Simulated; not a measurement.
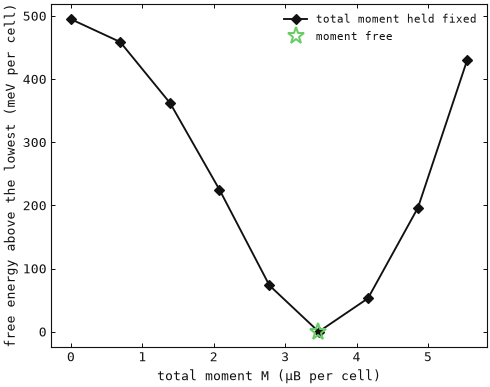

Fixed-spin-moment scan.
MnAlGe (P4/nmm, 6 atoms in the cell); DFT, PBEsol, PAW, plane waves, scalar-relativistic; cutoff 420 eV, 7×7×5 k-mesh, Fermi–Dirac smearing of 0.1 eV, collinear spins.

**Which total moment is preferred in this cell?**

Among the held moments the energy is lowest at M = 3.5 μB. The best free run ends at M = 3.5 μB, at or below every held value. Antiparallel orders weren't tried, and these are the states found from these starts; lower ones may exist.

**How far does the point at M = 0 lie above the minimum?**

About 490 meV per cell. That run is non-magnetic, so this is the energy of forming the moments, not the difference to an antiparallel order, which the scan doesn't reach.

Run times: 11 timed runs behind this (inputs of 6 atoms) took 4.8 to 12 s of wall time each (median 8.7 s), on 2 threads (processor not recorded). The program was a development build.
